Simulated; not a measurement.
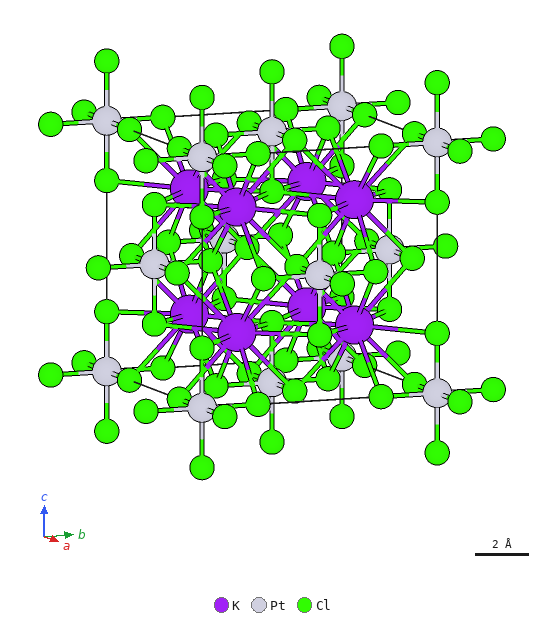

The structure (ball-and-stick view of the cell 4 times as large as that of the calculation, set on its symmetry axes, seen slightly off an axis; bonded neighbours outside the cell are drawn too).

**Single-point calculation of K$_{2}$PtCl$_{6}$**

- system: K$_{2}$PtCl$_{6}$ (Fm-3m, 9 atoms in the cell)
- method: DFT PBEsol, scalar-relativistic, plane waves, PAW, no spin polarisation

The structure derives from an entry of the Crystallography Open Database.

### Output
```
Engine: dft, aarch64-unknown-linux-gnu
Pseudopotentials: kind: paw
Pseudopotential: K, paw, valence charge 9, recommended cutoff 420 eV (normal), K.paw
Pseudopotential: Pt, paw, valence charge 18, recommended cutoff 420 eV (normal), Pt.paw
Pseudopotential: Cl, paw, valence charge 7, recommended cutoff 420 eV (normal), Cl.paw
Functional definition: PBEsol
  exchange = pbesol_x
  correlation = pbesol_c
Crystal: 9 atoms, lattice volume = 229.805 Å³
Basis set: ecut = 420 eV, 4477 PW (Γ), exchange–correlation on 96×96×96 points (8 copies of the dense FFT grid, shifted against one another)
Bands: 48, of which v1, the nominal top of the filled ones, is band 39 counted from 1 (38 counted from 0)
Symmetry: 48 space group operations
Space group: Fm-3m (ITA 225), of the structure as read, at distance tolerance 6.1e-5 Å
k-points: 16 of 216
Non-local potential: K, projectors of the file, l = 0: 3, l = 1: 2, l = 2: 2
Non-local potential: Pt, projectors of the file, l = 0: 3, l = 1: 2, l = 2: 2, l = 3: 1
Non-local potential: Cl, projectors of the file, l = 0: 2, l = 1: 2, l = 2: 2
PAW form: soft (Blöchl's): semilocal exchange-correlation on the pseudo side does not see the compensation charge
PAW frozen core: K, regenerated for the run's functional, and the local potential with it (the file was generated under x = pbe(κ = 0.804, μ = 0.2195149727645171), c = pbe(β = 0.06672455060314922))
PAW frozen core: Pt, regenerated for the run's functional, and the local potential with it (the file was generated under x = pbe(κ = 0.804, μ = 0.2195149727645171), c = pbe(β = 0.06672455060314922))
PAW frozen core: Cl, regenerated for the run's functional, and the local potential with it (the file was generated under x = pbe(κ = 0.804, μ = 0.2195149727645171), c = pbe(β = 0.06672455060314922))
PAW one-centre angular grid: K, 110 points (default); XC on 64 Gauss nodes
PAW one-centre angular grid: Pt, 590 points (default); XC on 64 Gauss nodes
PAW one-centre angular grid: Cl, 110 points (default); XC on 64 Gauss nodes
Initial density: superposition of atomic densities (neutral atoms: chi_scale 0, normalization atom), corrected by the library's trained network
Initial wavefunctions: pseudopotential atomic-orbital guess
Functional: x = pbesol(κ = 0.804, μ = 0.12345679012345678), c = pbesol(β = 0.046)
SCF iter   1: F=—  HF=-21791.790746 eV  |F-HF|=—  |Δ(HF+E_count)|=         —  Δρ=4.19e-3  dr2=5.52e-2  ethr=1.77e-3  ⟨swp⟩=8.8  Hψ=3468  notcnv=0  defer=8
preconditioner: auto → Resta (q_TF=auto, 2.279 Å⁻¹)  ε∞=3.6  [insulator: Δε(μ)=1.680 eV  Ē_g=12.426 eV  σ=0.050 eV  W_gap=1.00  n_scr=58 (ndim 8)  ℏωp=19.9 eV  f_vac=0.041  D(μ)=0.00/eV (n_scr^D=0)  ε∞_Penn≈3.6]
SCF iter   2: F=—  HF=-21791.778460 eV  |F-HF|=—  |Δ(HF+E_count)|=   1.23e-2  Δρ=1.84e-3  dr2=8.36e-3  ethr=7.07e-5  ⟨swp⟩=2.1  Hψ=1237  notcnv=0  defer=37
SCF iter   3: F=—  HF=-21791.777087 eV  |F-HF|=—  |Δ(HF+E_count)|=   1.37e-3  Δρ=8.52e-4  dr2=1.89e-3  ethr=1.07e-5  ⟨swp⟩=2.0  Hψ=1215  notcnv=0  defer=9
automatic band count: iteration 3 solves 46 bands in place of 48: the levels show a gap, and the empty bands left out lie too high to hold charge; the band table lists the bands solved (type scf.n_extra_bands for more)
SCF iter   4: F=—  HF=-21791.777034 eV  |F-HF|=—  |Δ(HF+E_count)|=   5.28e-5  Δρ=2.37e-4  dr2=1.06e-4  ethr=2.42e-6  ⟨swp⟩=2.0  Hψ=977  notcnv=0  defer=9
SCF iter   5: F=—  HF=-21791.777121 eV  |F-HF|=—  |Δ(HF+E_count)|=   8.69e-5  Δρ=3.36e-5  dr2=3.81e-6  ethr=1.36e-7  ⟨swp⟩=2.6  Hψ=1256  notcnv=0  defer=9
SCF iter   6: F=—  HF=-21791.776935 eV  |F-HF|=—  |Δ(HF+E_count)|=   1.86e-4  Δρ=1.01e-5  dr2=4.32e-7  ethr=4.88e-9  ⟨swp⟩=2.0  Hψ=1128  notcnv=0  defer=9
SCF iter   7: F=-21791.776935 eV  HF=-21791.776935 eV  |F-HF|=3.51e-9  |Δ(HF+E_count)|=   1.16e-7  Δρ=2.92e-6  dr2=3.22e-8  ethr=1.28e-10  ⟨swp⟩=10.2  Hψ=3207  notcnv=0
SCF 1 converged in 7 iterations: F = -21791.776935 eV  dr2 = 3.22e-8
  greatest PAW one-centre occupation: 1.000 electrons in one spin orbital (limit 2), on the Pt atom at site 2 (counted from 0), in its partial waves of l = 0
SCF converged after 7 iterations
Free energy (F): -21791.776935 eV
Harris-Foulkes:  -21791.776935 eV  (|F-HF|=3.51e-9)
Internal energy: -21791.776935 eV  (E = F + TS)
E sigma→0 (E₀):  -21791.776935 eV
Fermi energy:    4.063223 eV
--- Per-component energies (eV) ---
  E_band       = -765.759792
  E_kinetic    = 2107.204763
  E_local      = -6346.186336  (includes V_loc(G=0)·N_el)
  E_nonlocal   = 402.482715
  E_hartree    = 2378.942447
  E_xc         = -1161.516110
  E_vxc        = -1355.785639  (∫ρ·V_xc dr)
  E_paw        = -14689.126107  (= ΣΔE_a)
  E_vpaw       = -331.358487  (= ΣTr[D̂ρ^β])
  E_aug_tail   = 0.000712  (compensation charges beyond the density's cutoff)
  E_ewald      = -4484.552364
  E_core_change = 0.973344  (= ΣΔE_core)
  E_smearing   = -0.000000  (= −TS)
  E_closure    = -0.000000  (closes the sum)
  Σ components = -21791.776935   (vs F -21791.776935, Δ=0.00e0)
--- Forces (eV/Å), atoms counted from 1 ---
  atom   1  K      0.00000000    -0.00000000     0.00000000
  atom   2  K     -0.00000000    -0.00000000     0.00000000
  atom   3  Pt    -0.00000000     0.00000000     0.00000000
  atom   4  Cl    -0.00265247    -0.00000000     0.00000000
  atom   5  Cl     0.00000000    -0.00265247    -0.00000000
  atom   6  Cl     0.00265247     0.00000000     0.00000000
  atom   7  Cl    -0.00000000     0.00265247     0.00000000
  atom   8  Cl     0.00000000    -0.00000000    -0.00265247
  atom   9  Cl     0.00000000     0.00000000     0.00265247
  max |Σ_I F_I| component: 3.90e-18 eV/Å
--- Stress (GPa, compression-positive) ---
       -0.006398       0.000000      -0.000000
       -0.000000      -0.006398      -0.000000
        0.000000      -0.000000      -0.006398
  P = ⅓ Tr σ = -0.0064 GPa (-0.064 kbar)
--- Band table (eV; the first three rows and the last of 16) ---
  k-point 0: bands = ["-95.3648", "-49.5146", "-49.5146", "-49.5146", "-24.5349", "-24.5317", "-11.3033", "-10.3238", "-10.3238", "-10.3238", "-10.3193", "-10.3193", "-8.1206", "-8.1206", "-8.1206", "-8.0893", "-8.0893", "-8.0893", "-2.0880", "-1.4723", "-1.4723", "-0.9398", "-0.9398", "-0.9398", "0.0676", "0.0676", "0.0676", "2.1145", "2.1145", "2.1145", "2.5090", "2.5090", "2.5090", "2.5296", "2.5296", "2.5296", "3.0133", "3.0133", "3.0133", "5.9999", "5.9999", "8.5607", "8.9011", "9.7331", "10.0103", "10.0103"]
  k-point 1: bands = ["-95.3648", "-49.5146", "-49.5146", "-49.5146", "-24.5347", "-24.5319", "-11.2788", "-10.3729", "-10.3576", "-10.3576", "-10.2891", "-10.2891", "-8.1145", "-8.1145", "-8.1031", "-8.0872", "-8.0872", "-8.0808", "-1.9813", "-1.5273", "-1.5273", "-0.9367", "-0.9145", "-0.9145", "0.0026", "0.2037", "0.2037", "1.9314", "1.9314", "2.1266", "2.1586", "2.4547", "2.4547", "2.6753", "2.7012", "2.7012", "2.9063", "2.9063", "2.9545", "5.9052", "5.9052", "8.8434", "9.1887", "9.9409", "10.2124", "10.2124"]
  k-point 2: bands = ["-95.3648", "-49.5146", "-49.5146", "-49.5146", "-24.5340", "-24.5324", "-11.2215", "-10.4778", "-10.3859", "-10.3859", "-10.2680", "-10.2680", "-8.1012", "-8.1012", "-8.0843", "-8.0843", "-8.0704", "-8.0632", "-1.7457", "-1.6220", "-1.6220", "-0.9046", "-0.8571", "-0.8571", "-0.1475", "0.4804", "0.4804", "1.6257", "1.6747", "1.6747", "2.2731", "2.4523", "2.4523", "2.6497", "2.6497", "2.7036", "2.8109", "2.8429", "2.8429", "5.7411", "5.7411", "9.5104", "9.9068", "10.3471", "10.7324", "10.7324"]
  k-point 15: bands = ["-95.3648", "-49.5146", "-49.5146", "-49.5146", "-24.5335", "-24.5329", "-11.1542", "-10.5596", "-10.3636", "-10.3629", "-10.3552", "-10.2829", "-8.0811", "-8.0781", "-8.0774", "-8.0686", "-8.0593", "-8.0453", "-1.9229", "-1.5858", "-1.3311", "-0.9699", "-0.8216", "-0.7415", "0.3659", "0.3694", "0.5254", "1.5069", "1.6596", "1.7727", "1.7743", "1.9541", "2.1492", "2.1689", "2.4378", "2.7509", "2.8604", "3.0998", "3.2166", "5.1207", "5.8308", "10.7272", "10.8808", "11.0603", "11.4052", "11.7177"]
```

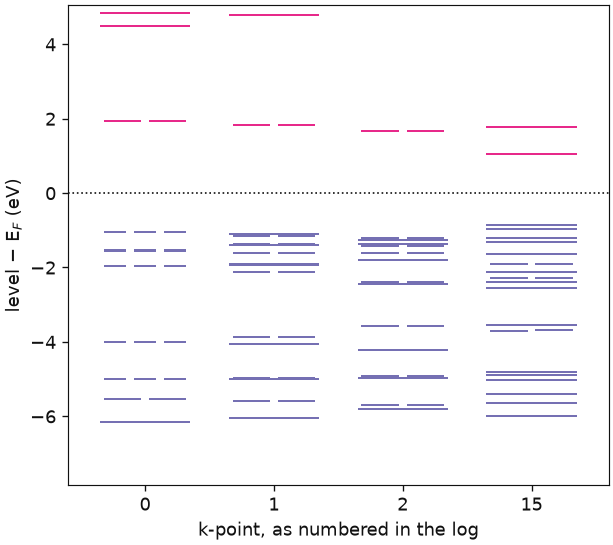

Kohn–Sham levels near the Fermi level (dotted) at the few k-points that the log prints; levels within 0.02 eV of each other stand side by side. Among these points the highest filled and lowest empty levels are 1.90 eV apart; the gap on the full mesh, 1.69 eV, has an edge at a point that isn't printed.

The run was set up as follows.

### Input file
```yaml
crystal:
  lattice:
    - [0.0, 4.8615723503, 4.8615723503]
    - [4.8615723503, 0.0, 4.8615723503]
    - [4.8615723503, 4.8615723503, 0.0]
  atoms:
    - { symbol: K, position: [0.25, 0.25, 0.25] }
    - { symbol: K, position: [0.75, 0.75, 0.75] }
    - { symbol: Pt, position: [0.0, 0.0, 0.0] }
    - { symbol: Cl, position: [0.7616513467, 0.2383486533, 0.2383486533] }
    - { symbol: Cl, position: [0.2383486533, 0.7616513467, 0.2383486533] }
    - { symbol: Cl, position: [0.2383486533, 0.7616513467, 0.7616513467] }
    - { symbol: Cl, position: [0.7616513467, 0.2383486533, 0.7616513467] }
    - { symbol: Cl, position: [0.2383486533, 0.2383486533, 0.7616513467] }
    - { symbol: Cl, position: [0.7616513467, 0.7616513467, 0.2383486533] }
basis:
  ecutwfc: 420
kpoints:
  mp_grid: { grid: [6, 6, 6] }
hamiltonian:
  xc: pbesol
scf:
  occupations: { method: gaussian, width: 0.05 }
output:
  forces: true
  stress: true
  eigenvalues: true
```

Launched with:
```bash
dft run input.yaml --threads 2 --pin off --max-ram 5120MiB --backend cpu --events-out ev --progress --plain --runs-dir out
```

### Summary

| quantity | value |
| --- | --- |
| outcome | converged |
| space group (tolerance 0.01 Å) | Fm-3m (225) |
| electrons treated | 78 |
| free energy | −21791.7769 eV |
| Fermi energy | 4.063 eV |
| gap on the k-point mesh | 1.69 eV |
| pressure | −0.01 GPa |
| largest force (length of the vector) | 0.003 eV/Å |
| hardware | 2 threads of Arm Neoverse V2, 24 GiB of memory available, shared host |
| wall time | 5.3 s (CPU time 9.8 s) |
| peak memory | 0.55 GiB |

Spin–orbit coupling is left out, which matters for Pt.
